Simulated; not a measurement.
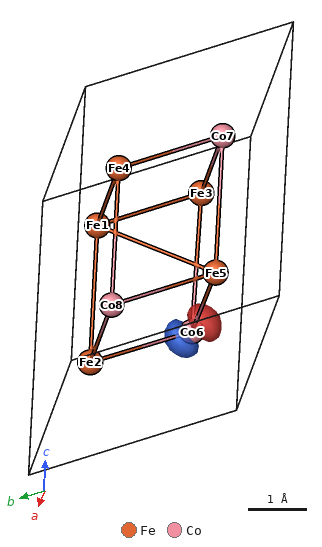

Fe$_{5}$Co$_{3}$: one atom of the 8-atom cell (and its periodic copies) was moved a little. Density after less density before, blue at +2 and red at −2 e/Å³, seen at an oblique angle; cell a = 4.80 Å, b = 4.80 Å, c = 4.80 Å, α = 109.47°, β = 109.47°, γ = 109.47°. The lobes lie largely inside the PAW sphere, where the density is a smoothed one.

Space group Im-3m; the calculation finds a residual pressure of about 20 GPa at this fixed cell; spin-polarised. Net moment 18.1 μB in the 8-atom cell of the calculation; not all magnetic orders were tried. So large a residual pressure suggests that the database cell is idealised or belongs to other conditions. The cell comes from a database of computed structures, not from a measurement.

Computed with an electronic-structure code, DFT PBE, scalar-relativistic, plane waves, PAW.

Question: Which atom moved, and which way?

Answer: Co6 moved towards the blue lobe, down and to the left in the picture. In the run the shift was 0.05 Å along [1 1 0] in the axes of the cell drawn.

Question: What restoring force does the calculation give for this move?

Answer: The force on it changes by 0.65 eV/Å along the move, against it: a stiffness of about 13 eV/Å² for this sublattice shift.

Time and hardware: of two timed runs behind this (inputs of 8 atoms), the shorter took 3.2 min of wall time and the longer 14 min, on 2 threads of Arm Neoverse N1. Launch command: `dft run input.yaml --threads 2 --pin off --max-ram 4096MiB --backend cpu --events-out ev --progress --plain --runs-dir out`. The hosts were shared, so the times are rough. The program was a development build.
